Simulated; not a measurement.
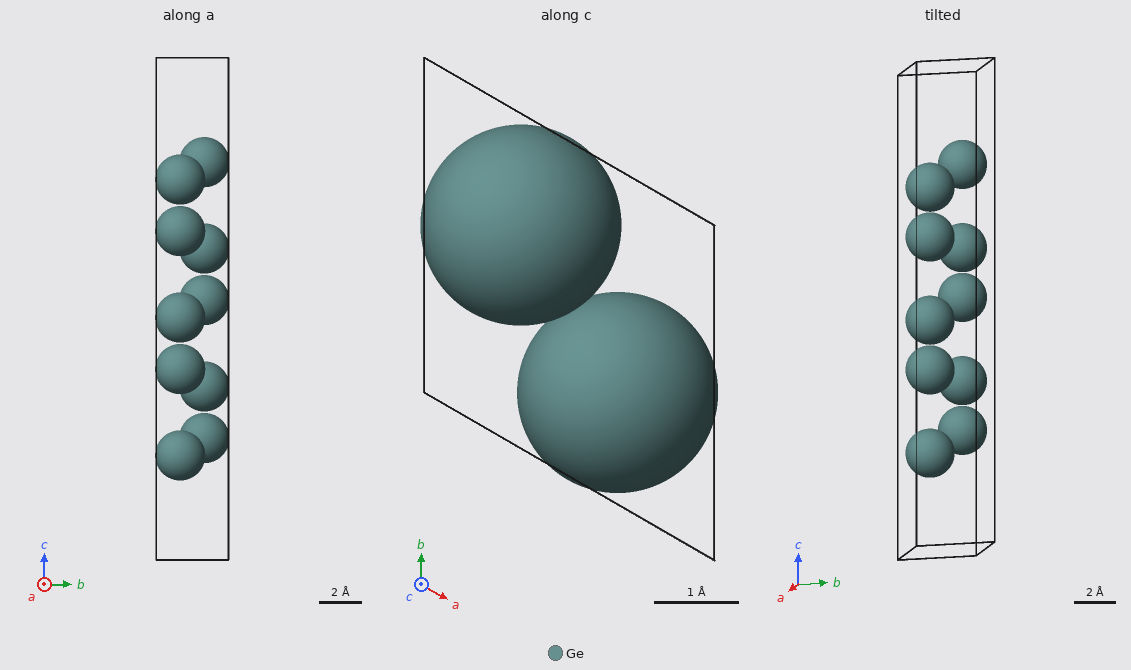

Space-filling drawing of the structure, looking along the a axis, along the c axis and slightly off an axis. Atoms at the boundary of the simulation cell (the box) are drawn once for each face, edge or corner they touch. Cell: a = 3.997 Å, b = 3.997 Å, c = 24.023 Å, α = 90.00°, β = 90.00°, γ = 120.00°.

- The element is germanium.
- The cell holds ten atoms.

The cell started as a structure based on an entry of the Materials Project, from which, or from its relaxed cell, a slab was cut. Earlier steps of the study may have refined or changed the cell and positions. The program was used for an electronic-structure calculation on it.

The PBEsol single point behind this (10 atoms in its input) took 46 s on one thread of Intel Xeon Platinum 8175M (Skylake/Cascade Lake), with a peak memory of 0.67 GiB. The host was shared, and the program was a development build.
